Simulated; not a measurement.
# What a change does: single-point calculation on Ti

System: Ti (P6₃/mmc, 2 atoms in the cell).
Method of run A: Kohn-Sham DFT of a periodic cell, PBE, built-in PAW, no spin polarisation.

The structure derives from an entry of the Crystallography Open Database. Text and figures count atoms from 1; the logs count them from 0 in places.

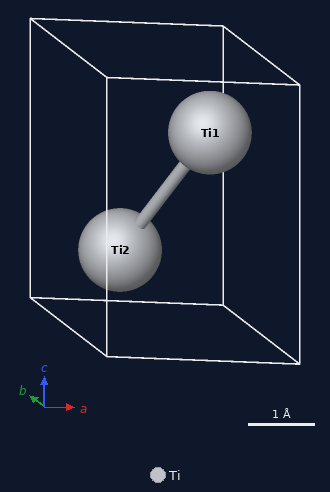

Figure 1. The structure as given in the input (ball-and-stick view of the cell of the calculation, seen slightly off an axis; atoms are numbered from 1 in the order of the input). An atom can appear more than once, as a periodic image. Near neighbours in the periodic cell (some may lie outside the picture): Ti has 12 Ti at 2.82 to 2.95 Å.

**The input, run A**
```yaml
crystal:
  lattice:
    - [2.95, 0.0, 0.0]
    - [-1.475, 2.5547749412, 0.0]
    - [0.0, 0.0, 4.4928]
  atoms:
    - { symbol: Ti, position: [0.6666666667, 0.3333333333, 0.75] }
    - { symbol: Ti, position: [0.3333333333, 0.6666666667, 0.25] }
hamiltonian:
  xc: pbe
  pseudopotentials: { kind: paw }
kpoints:
  mp_grid: { grid: [9, 9, 5] }
scf:
  occupations: { method: fermi_dirac, width: 0.05 }
output:
  forces: true
  stress: true
  eigenvalues: true
```

Command:
```bash
dft run input.yaml --threads 2 --pin off --max-ram 5632MiB --backend cpu --events-out ev --progress --plain --runs-dir out
```

Hardware: 2 threads of Arm Neoverse V1, 24 GiB of memory available, shared host.

**Output, shortened to warnings, some set-up lines, iterations and results (run A)**
```
Basis set: ecut = 420 eV, 651 PW (Γ), exchange–correlation on 40×40×64 points (8 copies of the dense FFT grid, shifted against one another)
Symmetry: 24 space group operations
k-points: 36 of 405
Initial density: superposition of atomic densities (neutral atoms: chi_scale 0, normalization atom), corrected by the library's trained network
[...]
SCF iter   1: F=—  HF=-4999.323976 eV  |F-HF|=—  |Δ(HF+E_count)|=         —  Δρ=6.13e-3  dr2=7.16e-3  ethr=1.77e-3  ⟨swp⟩=4.2  Hψ=2388  notcnv=0
SCF iter   2: F=—  HF=-4999.321895 eV  |F-HF|=—  |Δ(HF+E_count)|=   2.08e-3  Δρ=2.11e-3  dr2=4.66e-4  ethr=2.98e-5  ⟨swp⟩=2.8  Hψ=1171  notcnv=0
SCF iter   3: F=—  HF=-4999.322088 eV  |F-HF|=—  |Δ(HF+E_count)|=   1.93e-4  Δρ=6.43e-4  dr2=4.09e-5  ethr=1.94e-6  ⟨swp⟩=3.0  Hψ=1027  notcnv=0
SCF iter   4: F=—  HF=-4999.322084 eV  |F-HF|=—  |Δ(HF+E_count)|=   4.05e-6  Δρ=1.20e-4  dr2=1.72e-6  ethr=1.70e-7  ⟨swp⟩=2.2  Hψ=751  notcnv=0
SCF iter   5: F=-4999.322085 eV  HF=-4999.322085 eV  |F-HF|=3.58e-9  |Δ(HF+E_count)|=   8.84e-7  Δρ=8.43e-6  dr2=8.45e-9  ethr=7.19e-9  ⟨swp⟩=3.0  Hψ=1052  notcnv=0
SCF iter   6: F=-4999.322085 eV  HF=-4999.322085 eV  |F-HF|=8.19e-11  |Δ(HF+E_count)|=   4.95e-9  Δρ=7.06e-7  dr2=1.10e-10  ethr=3.52e-11  ⟨swp⟩=2.0  Hψ=1654  notcnv=0
SCF 1 converged in 6 iterations: F = -4999.322085 eV  dr2 = 1.10e-10
SCF converged after 6 iterations
Free energy (F): -4999.322085 eV
Harris-Foulkes:  -4999.322085 eV  (|F-HF|=8.19e-11)
Internal energy: -4999.306667 eV  (E = F + TS)
E sigma→0 (E₀):  -4999.314376 eV
Entropy (-TS):   -0.015419 eV (-7.709 meV/atom)
Fermi energy:    13.820193 eV
--- Per-component energies (eV) ---
  E_band       = -304.834496
  E_kinetic    = 546.126816
  E_local      = -1599.647834  (includes V_loc(G=0)·N_el)
  E_nonlocal   = 16.178430
  E_hartree    = 659.531243
  E_xc         = -195.404683
  E_vxc        = -244.512066  (∫ρ·V_xc dr)
  E_paw        = -2095.335246  (= ΣΔE_a)
  E_vpaw       = -342.043085  (= ΣTr[D̂ρ^β])
  E_aug_tail   = 0.000243  (compensation charges beyond the density's cutoff)
  E_ewald      = -2330.755635
  E_smearing   = -0.015419  (= −TS)
  E_closure    = 0.000000  (closes the sum)
  Σ components = -4999.322085   (vs F -4999.322085, Δ=0.00e0)
--- Forces (eV/Å), atoms counted from 1 ---
  atom   1  Ti    -0.00000000     0.00000000     0.00000000
  atom   2  Ti    -0.00000000    -0.00000000    -0.00000000
  max |Σ_I F_I| component: 7.40e-17 eV/Å
--- Stress (GPa, compression-positive) ---
        1.653325      -0.000000       0.000000
        0.000000       1.653325       0.000000
        0.000000       0.000000       6.571401
  P = ⅓ Tr σ = 3.2927 GPa (32.927 kbar)
```

Run B used a changed input.

**The two runs side by side**

| quantity | run A | run B |
| --- | --- | --- |
| outcome | converged | converged |
| free energy per atom (eV) | −2499.6610 | −2499.6705 |
| energy per atom, smearing taken to zero (eV) | −2499.6572 | −2499.6666 |
| gap on the mesh (eV) | 0.00 | 0.00 |
| pressure (GPa) | 3.29 | −1.61 |
| volume per atom (Å³) | 16.93 | 17.64 |
| largest force (eV/Å) | 0.000 | 0.000 |
| SCF iterations | 6 | 6 |
| irreducible k-points | 36 | 36 |
| plane waves at Γ | 651 | 687 |
| wall time (shared host) | 0.68 s | 0.67 s |

Which change of the input explains these differences?

The change (lines with − go, lines with + come):
```diff
-    - [0.0, 0.0, 4.4928]
+    - [0.0, 0.0, 4.68]
```

With the same functional and potentials, run B lies 9.4 meV per atom lower. The pressure goes from 3.29 to −1.61 GPa. The volume per atom goes from 16.93 to 17.64 Å³. The number of SCF iterations is the same. The plane waves at Γ go from 651 to 687.

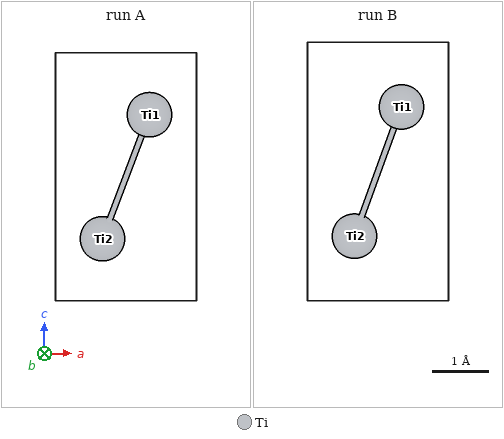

Figure 2. The two input geometries at one scale (ball-and-stick view of the cell of the calculation, along the b axis). The atoms keep their places relative to the cell (all moves are under 0.005 Å). Cell: a = b stay at 2.950 Å, c 4.493 → 4.680 Å (+4.2 %). Volume +4.2 %. Among the contacts that change: Ti1–Ti2 2.819 → 2.894 Å.

**Output, shortened to warnings, some set-up lines, iterations and results (run B)**
```
Basis set: ecut = 420 eV, 687 PW (Γ), exchange–correlation on 40×40×64 points (8 copies of the dense FFT grid, shifted against one another)
Symmetry: 24 space group operations
k-points: 36 of 405
Initial density: superposition of atomic densities (neutral atoms: chi_scale 0, normalization atom), corrected by the library's trained network
[...]
SCF iter   1: F=—  HF=-4999.341936 eV  |F-HF|=—  |Δ(HF+E_count)|=         —  Δρ=5.22e-3  dr2=4.53e-3  ethr=1.77e-3  ⟨swp⟩=4.1  Hψ=2364  notcnv=0
SCF iter   2: F=—  HF=-4999.340834 eV  |F-HF|=—  |Δ(HF+E_count)|=   1.10e-3  Δρ=2.53e-3  dr2=1.14e-3  ethr=1.89e-5  ⟨swp⟩=1.0  Hψ=865  notcnv=0
SCF iter   3: F=—  HF=-4999.340929 eV  |F-HF|=—  |Δ(HF+E_count)|=   9.58e-5  Δρ=3.42e-4  dr2=1.55e-5  ethr=4.76e-6  ⟨swp⟩=2.9  Hψ=1009  notcnv=0
SCF iter   4: F=—  HF=-4999.340959 eV  |F-HF|=—  |Δ(HF+E_count)|=   2.98e-5  Δρ=7.80e-5  dr2=1.79e-6  ethr=6.44e-8  ⟨swp⟩=2.6  Hψ=1003  notcnv=0
SCF iter   5: F=-4999.340959 eV  HF=-4999.340959 eV  |F-HF|=1.15e-9  |Δ(HF+E_count)|=   5.77e-7  Δρ=1.02e-5  dr2=2.19e-8  ethr=7.46e-9  ⟨swp⟩=2.5  Hψ=957  notcnv=0
SCF iter   6: F=-4999.340959 eV  HF=-4999.340959 eV  |F-HF|=1.54e-10  |Δ(HF+E_count)|=   4.53e-9  Δρ=1.31e-6  dr2=4.20e-10  ethr=9.12e-11  ⟨swp⟩=1.8  Hψ=1737  notcnv=0
SCF 1 converged in 6 iterations: F = -4999.340959 eV  dr2 = 4.20e-10
SCF converged after 6 iterations
Free energy (F): -4999.340959 eV
Harris-Foulkes:  -4999.340959 eV  (|F-HF|=1.54e-10)
Internal energy: -4999.325334 eV  (E = F + TS)
E sigma→0 (E₀):  -4999.333146 eV
Entropy (-TS):   -0.015625 eV (-7.812 meV/atom)
Fermi energy:    13.152985 eV
--- Per-component energies (eV) ---
  E_band       = -320.905339
  E_kinetic    = 543.947545
  E_local      = -1642.441857  (includes V_loc(G=0)·N_el)
  E_nonlocal   = 16.046538
  E_hartree    = 673.294634
  E_xc         = -194.680213
  E_vxc        = -243.527352  (∫ρ·V_xc dr)
  E_paw        = -2095.013362  (= ΣΔE_a)
  E_vpaw       = -341.518837  (= ΣTr[D̂ρ^β])
  E_aug_tail   = 0.000247  (compensation charges beyond the density's cutoff)
  E_ewald      = -2300.478866
  E_smearing   = -0.015625  (= −TS)
  E_closure    = 0.000000  (closes the sum)
  Σ components = -4999.340959   (vs F -4999.340959, Δ=0.00e0)
--- Forces (eV/Å), atoms counted from 1 ---
  atom   1  Ti     0.00000000    -0.00000000     0.00000000
  atom   2  Ti    -0.00000000    -0.00000000    -0.00000000
  max |Σ_I F_I| component: 5.55e-17 eV/Å
--- Stress (GPa, compression-positive) ---
       -1.393996      -0.000000       0.000000
        0.000000      -1.393996      -0.000000
        0.000000      -0.000000      -2.046779
  P = ⅓ Tr σ = -1.6116 GPa (-16.116 kbar)
```
